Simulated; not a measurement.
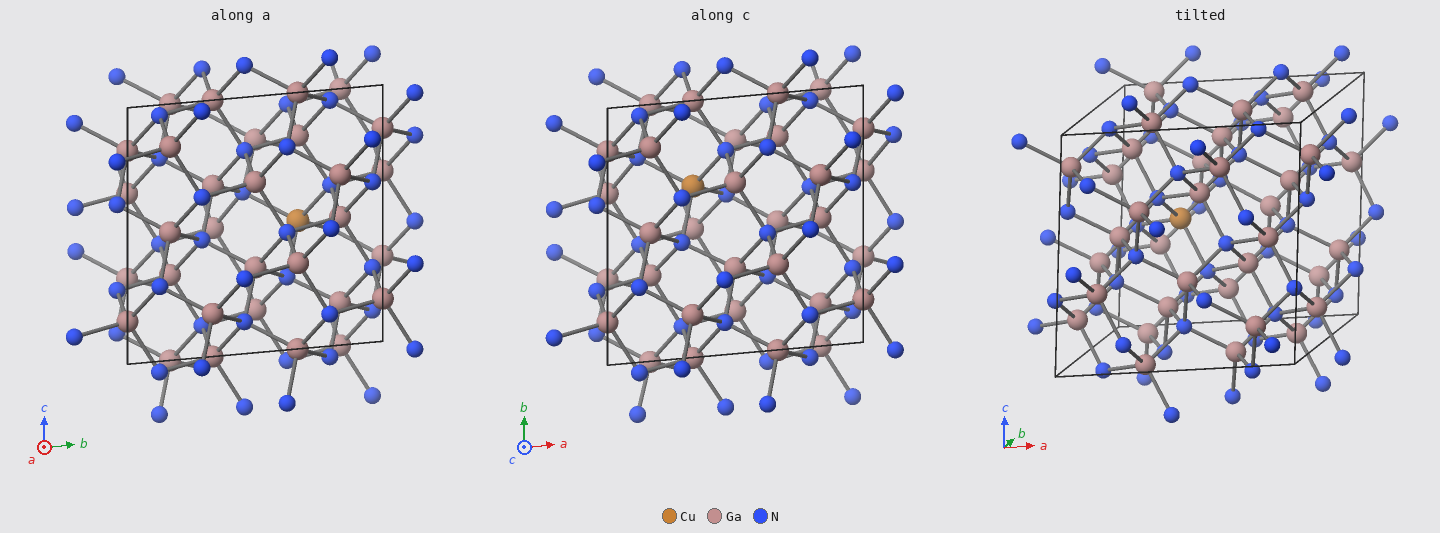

A ball-and-stick rendering, viewed along the a axis, along the c axis and slightly off an axis. One simulation cell is framed, with atoms on its boundary repeated. A few atoms beyond the faces are included. Cell: a = 8.302 Å, b = 8.302 Å, c = 8.302 Å, α = 84.36°, β = 84.36°, γ = 84.36°.

Formula: Ga₂₃CuN₂₄. The lattice is rhombohedral (trigonal R) and the space group R3 (No. 146). One cell contains 23 Ga, 1 Cu, 24 N, 48 atoms in all. Each Cu has four N in a tetrahedral arrangement at about 2.0 Å. Each Ga atom is coordinated by four N in a tetrahedral arrangement at about 1.9 to 2.0 Å. By contacts within bonding range, the coordination numbers are N 4. The bonds build a three-dimensional framework.

The initial geometry was a structure listed in the Materials Project, repeated into a supercell with a point defect put in. The atoms were relaxed in a fixed cell with DFT PBE, scalar-relativistic, plane waves, PAW.

A run of the PBE relaxation behind this (48 atoms in its input) took 2.1 min on 4 threads of Arm Neoverse V1, with a peak memory of 3.1 GiB. Command: `dft run input.yaml --threads 4 --pin off --max-ram 6144MiB --backend cpu --events-out ev --progress --plain --runs-dir out`. The host was shared, and the program was a development build.
